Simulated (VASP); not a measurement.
## Si: geometry relaxation (part 1 of 2)

Si (Im-3m, 6 atoms in the cell), computed with Kohn-Sham DFT of a periodic cell, PBE with TS, VASP PAW PBE potentials, recommended, spin-polarised (VASP 6.6.1).

The structure derives from a Materials Project entry. Some settings of this run were made unusual or wrong on purpose. The geometry was changed: volume scaled by 1.04.

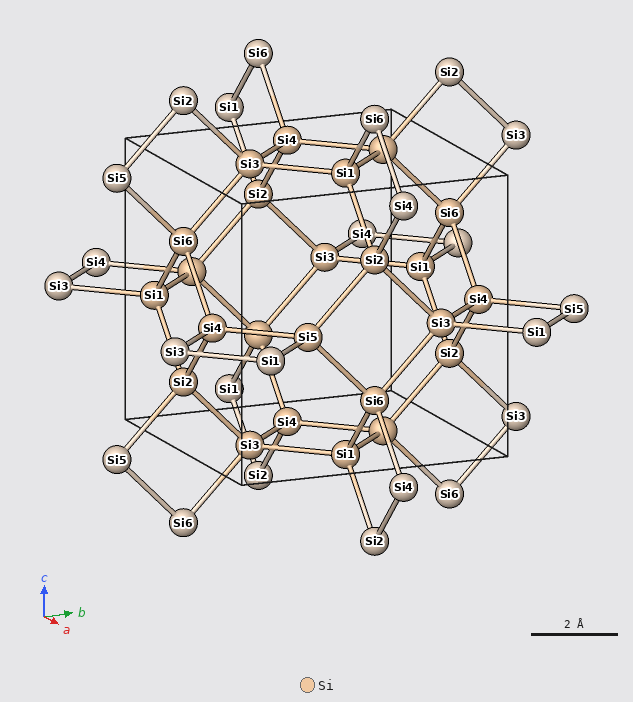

The input geometry (ball-and-stick view of the cell 2 times as large as that of the calculation, set on its symmetry axes, seen slightly off an axis; neighbours outside the cell are drawn fainter; atoms are numbered from 1 in the order of the input). Near neighbours in the crystal (not all of them lie inside the picture): Si has 4 Si at 2.39 Å.

INCAR
```
ALGO = Fast
EDIFF = 1E-6
EDIFFG = -0.02
ENCUT = 250
GGA = PE
IBRION = 2
ISIF = 3
ISMEAR = -5
ISPIN = 2
IVDW = 2
LASPH = T
LCHARG = F
LORBIT = 11
LREAL = F
LWAVE = F
MAGMOM = 0 0 0 0 0 0
NELM = 50
NSW = 30
PREC = Normal
SIGMA = 0.05
```

KPOINTS
```
k-points
0
Gamma
  6 6 6
```

POSCAR
```
Si
1.0
   -3.3799840559      3.3799840559      3.3799840559
    3.3799840559     -3.3799840559      3.3799840559
    3.3799840559      3.3799840559     -3.3799840559
Si
6
Direct
    0.5000000000      0.7500000000      0.2500000000
    0.2500000000      0.7500000000      0.5000000000
    0.2500000000      0.5000000000      0.7500000000
    0.5000000000      0.2500000000      0.7500000000
    0.7500000000      0.5000000000      0.2500000000
    0.7500000000      0.2500000000      0.5000000000
```

Launched with:
```bash
cat potpaw_PBE.64/Si/POTCAR > POTCAR
mpirun -np 1 vasp_std > vasp.out
```

OSZICAR
```
N       E                     dE             d eps       ncg     rms          rms(c)
DAV:   1     0.395286247394E+02    0.39529E+02   -0.61581E+03  1024   0.673E+02
DAV:   2    -0.292561543665E+02   -0.68785E+02   -0.68126E+02  1384   0.130E+02
DAV:   3    -0.319268599320E+02   -0.26707E+01   -0.26673E+01  1376   0.287E+01
DAV:   4    -0.319647316502E+02   -0.37872E-01   -0.37865E-01  1600   0.392E+00
DAV:   5    -0.319654520935E+02   -0.72044E-03   -0.72042E-03  1456   0.435E-01    0.865E+00
RMM:   6    -0.314155505305E+02    0.54990E+00   -0.31822E-01  1024   0.260E+00    0.523E+00
RMM:   7    -0.311330967978E+02    0.28245E+00   -0.93845E-01  1089   0.449E+00    0.439E-01
RMM:   8    -0.311620502385E+02   -0.28953E-01   -0.10110E-01  1024   0.176E+00    0.335E-01
RMM:   9    -0.311603729121E+02    0.16773E-02   -0.26568E-02  1092   0.858E-01    0.172E-01
RMM:  10    -0.311609829056E+02   -0.60999E-03   -0.67108E-03  1209   0.463E-01    0.170E-01
RMM:  11    -0.311613389118E+02   -0.35601E-03   -0.82538E-04  1151   0.173E-01    0.792E-02
RMM:  12    -0.311613993986E+02   -0.60487E-04   -0.24041E-04  1050   0.958E-02    0.292E-02
RMM:  13    -0.311614080496E+02   -0.86510E-05   -0.82606E-05  1091   0.501E-02    0.212E-02
RMM:  14    -0.311614100181E+02   -0.19685E-05   -0.20838E-05  1065   0.239E-02    0.153E-02
RMM:  15    -0.311614101427E+02   -0.12459E-06   -0.18419E-06   689   0.781E-03
   1 F= -.32382246E+02 E0= -.32382246E+02  d E =-.323822E+02  mag=     0.0000
       N       E                     dE             d eps       ncg     rms          rms(c)
DAV:   1    -0.311719451322E+02   -0.10535E-01   -0.14668E+00  1288   0.615E+00    0.110E+00
RMM:   2    -0.311439588929E+02    0.27986E-01   -0.39616E-02  1024   0.109E+00    0.656E-01
RMM:   3    -0.311287400944E+02    0.15219E-01   -0.37624E-02  1028   0.970E-01    0.123E-01
RMM:   4    -0.311291238245E+02   -0.38373E-03   -0.47379E-03  1053   0.434E-01    0.146E-01
RMM:   5    -0.311291774528E+02   -0.53628E-04   -0.85254E-04  1082   0.196E-01    0.897E-02
RMM:   6    -0.311291819578E+02   -0.45050E-05   -0.22142E-04  1025   0.103E-01    0.990E-02
RMM:   7    -0.311291581265E+02    0.23831E-04   -0.75319E-05  1037   0.570E-02    0.418E-02
RMM:   8    -0.311291557069E+02    0.24196E-05   -0.32584E-05  1054   0.349E-02    0.160E-02
RMM:   9    -0.311291546963E+02    0.10106E-05   -0.14969E-05  1045   0.221E-02    0.115E-02
RMM:  10    -0.311291549956E+02   -0.29931E-06   -0.33951E-06   739   0.118E-02
   2 F= -.32399359E+02 E0= -.32399359E+02  d E =-.171136E-01  mag=     0.0000
       N       E                     dE             d eps       ncg     rms          rms(c)
DAV:   1    -0.311674130504E+02   -0.38258E-01   -0.22221E-01  1208   0.236E+00    0.436E-01
RMM:   2    -0.311631000487E+02    0.43130E-02   -0.56712E-03  1024   0.429E-01    0.261E-01
RMM:   3    -0.311606549977E+02    0.24451E-02   -0.56662E-03  1026   0.375E-01    0.461E-02
RMM:   4    -0.311607217935E+02   -0.66796E-04   -0.67552E-04  1044   0.166E-01    0.542E-02
RMM:   5    -0.311607345561E+02   -0.12763E-04   -0.12142E-04  1079   0.754E-02    0.333E-02
RMM:   6    -0.311607287910E+02    0.57651E-05   -0.35616E-05  1031   0.415E-02    0.417E-02
RMM:   7    -0.311607256327E+02    0.31583E-05   -0.11419E-05  1022   0.221E-02    0.176E-02
RMM:   8    -0.311607260130E+02   -0.38028E-06   -0.52840E-06   866   0.142E-02
   3 F= -.32411643E+02 E0= -.32411643E+02  d E =-.293973E-01  mag=    -0.0000
```

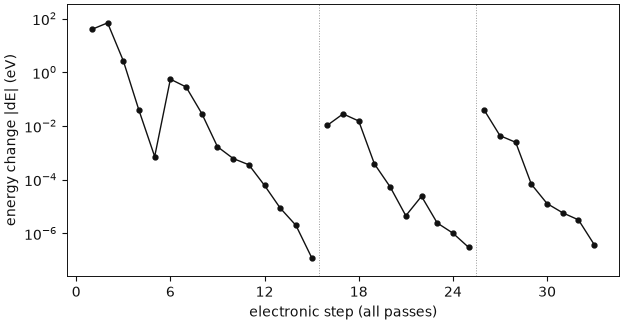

Convergence of the self-consistent field: energy change |dE| against the electronic step. Each stretch between dotted lines is the SCF of one geometry step of a relaxation. The 3 ionic steps take 8 to 15 electronic steps each. The density is held fixed in the first few steps, and dE rises again when its update begins.

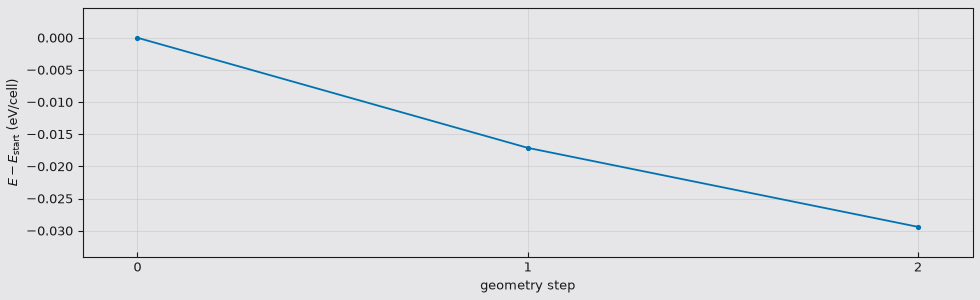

Progress of the relaxation, step by step (steps are counted from 0).

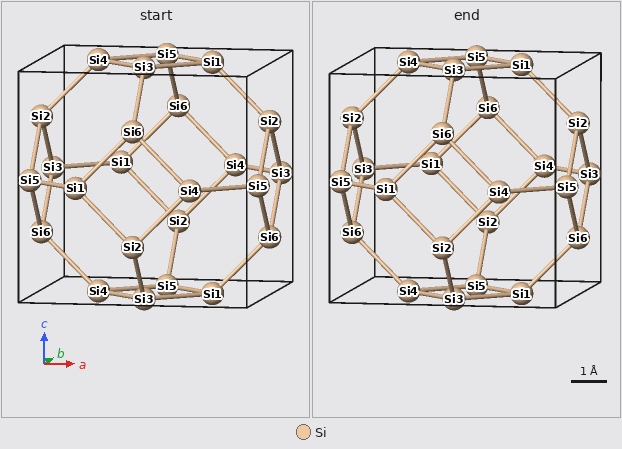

Before (left) and after (right) the relaxation, at one scale (ball-and-stick view of the cell 2 times as large as that of the calculation, set on its symmetry axes, seen slightly off an axis). No atom moves by more than 0.005 Å relative to the cell. The volume changes by −2.9 %, with a = b = c 6.760 → 6.694 Å (−1.0 %). Among the contacts that change: Si1–Si2 2.390 → 2.367 Å. The space group stays Im-3m (No. 229). Over 2 geometry steps the energy falls by 29.4 meV per cell of the calculation. All forces vanish by symmetry, so only the cell relaxes. (Atoms are counted from 1 in the order of the input.)

Parts of OUTCAR
```
EDIFF = 1E-6
   EDIFFG = -0.02
   ENCUT = 250
   GGA = PE
   IBRION = 2
   ISIF = 3
   ISMEAR = -5
   ISPIN = 2
   IVDW = 2
   LASPH = T
   LORBIT = 11
   LREAL = F
   NELM = 50
   NSW = 30
   PREC = Normal
  IVDW =   2
  VDW_C6AU =    305.000 au
  VDW_ALPHA =   37.000 au
  VDW_R0AU =    4.195 au
  VDW_RADIUS =    50.000 A
  VDW_IDAMPF =  0
  VDW_S6 =     1.000
  VDW_SR =     0.940
  VDW_D =    20.000

 ion  position               nearest neighbor table
   1  0.500  0.750  0.250-   2 2.39   5 2.39   6 2.39   3 2.39
   2  0.250  0.750  0.500-   1 2.39   3 2.39   4 2.39   5 2.39
   3  0.250  0.500  0.750-   1 2.39   2 2.39   4 2.39   6 2.39
   4  0.500  0.250  0.750-   3 2.39   5 2.39   6 2.39   2 2.39
   5  0.750  0.500  0.250-   1 2.39   2 2.39   6 2.39   4 2.39
   6  0.750  0.250  0.500-   3 2.39   4 2.39   5 2.39   1 2.39

  LATTYP: Found a body centered cubic cell.
 ALAT       =     6.7599681118

  Lattice vectors:

 A1 = (  -3.3799840559,   3.3799840559,   3.3799840559)
 A2 = (   3.3799840559,  -3.3799840559,   3.3799840559)
 A3 = (   3.3799840559,   3.3799840559,  -3.3799840559)

Analysis of symmetry for initial positions (statically):
=====================================================================
 Subroutine PRICEL returns:
 Original cell was already a primitive cell.

 Routine SETGRP: Setting up the symmetry group for a
 body centered cubic supercell.

 Subroutine GETGRP returns: Found 48 space group operations
 (whereof 48 operations were pure point group operations)
 out of a pool of 48 trial point group operations.

The static configuration has the point symmetry O_h .

Analysis of symmetry for dynamics (positions and initial velocities):
=====================================================================
 Subroutine PRICEL returns:
 Original cell was already a primitive cell.

 Routine SETGRP: Setting up the symmetry group for a
 body centered cubic supercell.

 Subroutine GETGRP returns: Found 48 space group operations
 (whereof 48 operations were pure point group operations)
 out of a pool of 48 trial point group operations.

The dynamic configuration has the point symmetry O_h .

Analysis of structural, dynamic, and magnetic symmetry:
=====================================================================
 Subroutine PRICEL returns:
 Original cell was already a primitive cell.

 Routine SETGRP: Setting up the symmetry group for a
 body centered cubic supercell.

 Subroutine GETGRP returns: Found 48 space group operations
 (whereof 48 operations were pure point group operations)
 out of a pool of 48 trial point group operations.

The overall configuration has the point symmetry O_h .

 Subroutine INISYM returns: Found 48 space group operations
 (whereof 48 operations are pure point group operations),
 and found     1 'primitive' translations

----------------------------------------------------------------------------------------

                                     Primitive cell

  volume of cell :     154.4557

  direct lattice vectors                    reciprocal lattice vectors
    -3.379984056  3.379984056  3.379984056     0.000000000  0.147929692  0.147929692
     3.379984056 -3.379984056  3.379984056     0.147929692  0.000000000  0.147929692
     3.379984056  3.379984056 -3.379984056     0.147929692  0.147929692  0.000000000

  length of vectors
     5.854304114  5.854304114  5.854304114     0.209204177  0.209204177  0.209204177

  position of ions in fractional coordinates (direct lattice)
     0.500000000  0.750000000  0.250000000
     0.250000000  0.750000000  0.500000000
     0.250000000  0.500000000  0.750000000
     0.500000000  0.250000000  0.750000000
     0.750000000  0.500000000  0.250000000
     0.750000000  0.250000000  0.500000000

  ion indices of the primitive-cell ions
   primitive index   ion index
                 1           1
                 2           2
                 3           3
                 4           4
                 5           5
                 6           6

----------------------------------------------------------------------------------------

 KPOINTS: k-points

Automatic generation of k-mesh.
 Grid dimensions read from file:
 generate k-points for:    6    6    6

 Generating k-lattice:

  Cartesian coordinates                     Fractional coordinates (reciprocal lattice)
     0.000000000  0.024654949  0.024654949     0.166666667  0.000000000  0.000000000
     0.024654949  0.000000000  0.024654949     0.000000000  0.166666667  0.000000000
     0.024654949  0.024654949  0.000000000     0.000000000  0.000000000  0.166666667

  Length of vectors
     0.034867363  0.034867363  0.034867363

  Shift w.r.t. Gamma in fractional coordinates (k-lattice)
     0.000000000  0.000000000  0.000000000

 TETIRR: Found    191 inequivalent tetrahedra from     1296

 Subroutine IBZKPT returns following result:
 ===========================================

 Found     16 irreducible k-points:

 Following reciprocal coordinates:
            Coordinates               Weight
  0.000000  0.000000  0.000000      1.000000
  0.166667  0.000000  0.000000     12.000000
  0.333333  0.000000  0.000000     12.000000
  0.500000  0.000000  0.000000      6.000000
  0.166667  0.166667  0.000000     24.000000
  0.333333  0.166667 -0.000000     48.000000
  0.333333  0.333333  0.000000      8.000000
  0.166667  0.166667  0.166667      8.000000
  0.333333  0.166667  0.166667     12.000000
 -0.166667  0.166667  0.166667      6.000000
 -0.333333  0.333333  0.166667     24.000000
  0.500000  0.500000  0.166667     12.000000
 -0.333333  0.500000  0.166667     24.000000
 -0.333333  0.333333  0.333333      6.000000
  0.500000  0.500000  0.333333     12.000000
  0.500000  0.500000  0.500000      1.000000
   k-points           NKPTS =     16   k-points in BZ     NKDIM =     16   number of bands    NBANDS=     16
   number of dos      NEDOS =    301   number of ions     NIONS =      6
   total plane-waves  NPLWV =  13824
   dimension x,y,z NGX =    24 NGY =   24 NGZ =   24
   dimension x,y,z NGXF=    48 NGYF=   48 NGZF=   48
   ions per type =               6
   NGX,Y,Z   is equivalent  to a cutoff of   6.82,  6.82,  6.82 a.u.
   NGXF,Y,Z  is equivalent  to a cutoff of  13.63, 13.63, 13.63 a.u.
 SYSTEM =  unknown system
   PREC   = normal    normal or accurate (medium, high low for compatibility)
   ISTART =      0    job   : 0-new  1-cont  2-samecut
   ICHARG =      2    charge: 1-file 2-atom 10-const
   ISPIN  =      2    spin polarized calculation?
   LNONCOLLINEAR =      F non collinear calculations
   LSORBIT =      F    spin-orbit coupling
   LASPH  =      T    aspherical Exc in radial PAW
   ENCUT  =  250.0 eV  18.37 Ry    4.29 a.u.   7.55  7.55  7.55*2*pi/ulx,y,z
   NELM   =     50;   NELMIN=  2; NELMDL= -5     # of ELM steps
   EDIFF  = 0.1E-05   stopping-criterion for ELM
   LREAL  =      F    real-space projection
   EDIFFG = -.2E-01   stopping-criterion for IOM
   NSW    =     30    number of steps for IOM
   IBRION =      2    ionic relax: 0-MD 1-quasi-New 2-CG
   NFREE  =      1    steps in history (QN), initial steepest desc. (CG)
   ISIF   =      3    stress and relaxation
   ISYM   =      2    0-nonsym 1-usesym 2-fastsym
   POTIM  = 0.5000    time-step for ionic-motion
   TEBEG  =    0.0;   TEEND  =   0.0 temperature during run
   PSTRESS=    0.0 pullay stress
   NELECT =      24.0000    total number of electrons
   NUPDOWN=      -1.0000    fix difference up-down
   EMIN   =  10.00;   EMAX   =-10.00  energy-range for DOS
   EFERMI =   0.00;   METHOD = LEGACY
   ISMEAR =    -5;   SIGMA  =   0.05  broadening in eV -4-tet -1-fermi 0-gaus
   EFERMI_NEDOS =   21; number of points for ismear=-14 and -15
   IALGO  =     68    algorithm
   IMIX   =      4    mixing-type and parameters
     AMIX     =   0.40;   BMIX     =  1.00
     AMIX_MAG =   1.60;   BMIX_MAG =  1.00
  volume/ion in A,a.u.               =      25.74       173.72
  Fermi-wavevector in a.u.,A,eV,Ry     =   0.880124  1.663193 10.539324  0.774618
  Thomas-Fermi vector in A             =   2.000442
   LORBIT       =     11    0 simple, 1 ext, 2 COOP (PROOUT), +10 PAW based schemes
   GGA     = PE    functional components
   LHFCALC =     F    Hartree Fock is set to
   AEXX    =    0.0000 exact exchange contribution
   IVDW    =     2    specifies the selected vdW correction
   LEPSILON=     F    determine dielectric tensor
   LRPA    =     F    only Hartree local field effects (RPA)
 conjugate gradient relaxation of ions
 spin polarized calculation
 RMM-DIIS sequential band-by-band and
 Fermi weights with tetrahedron method with Bloechl corrections
  energy-cutoff  :      250.00
  volume of cell :      154.46
 maximum number of plane-waves:      1409
   NGX = 15   NGY = 15   NGZ = 15

--------------------------------------- Ionic step        1  -------------------------------------------

 number of electron      24.0000016 magnetization      -0.0000000

 number of electron      24.0000016 magnetization       0.0000000

 Free energy of the ion-electron system (eV)
  ---------------------------------------------------
  ext. energy  EPLUGINS =         0.00000000
  ---------------------------------------------------
  free energy    TOTEN  =       -31.16141014 eV

  energy without entropy =      -31.16141014  energy(sigma->0) =      -31.16141014

------------------------ aborting loop because EDIFF is reached ----------------------------------------

  Tkatchenko/Scheffler method for vdW energy calculation

  Number of pair interactions contributing to vdW energy:   71202

  Edisp (eV):   -1.22084

  FORCE on cell =-STRESS in cart. coord.  units (eV):
  Direction    XX          YY          ZZ          XY          YZ          ZX
  --------------------------------------------------------------------------------------
  -------------------------------------------------------------------------------------
  Total      -2.00434    -2.00434    -2.00434    -0.00000    -0.00000    -0.00000
  in kB     -20.79116   -20.79116   -20.79116    -0.00000    -0.00000    -0.00000
  external pressure =      -20.79 kB  Pullay stress =        0.00 kB

 VOLUME and BASIS-vectors are now :
 -----------------------------------------------------------------------------
  energy-cutoff  :      250.00
  volume of cell :      154.46
      direct lattice vectors                 reciprocal lattice vectors
    -3.379984056  3.379984056  3.379984056     0.000000000  0.147929692  0.147929692
     3.379984056 -3.379984056  3.379984056     0.147929692  0.000000000  0.147929692
     3.379984056  3.379984056 -3.379984056     0.147929692  0.147929692  0.000000000

 POSITION                                       TOTAL-FORCE (eV/Angst)
```

The VASP run behind this (6 atoms in its input) took 20 s of wall time on one MPI rank of Intel Xeon 6975P-C (Granite Rapids). The host was shared, so the time is rough.
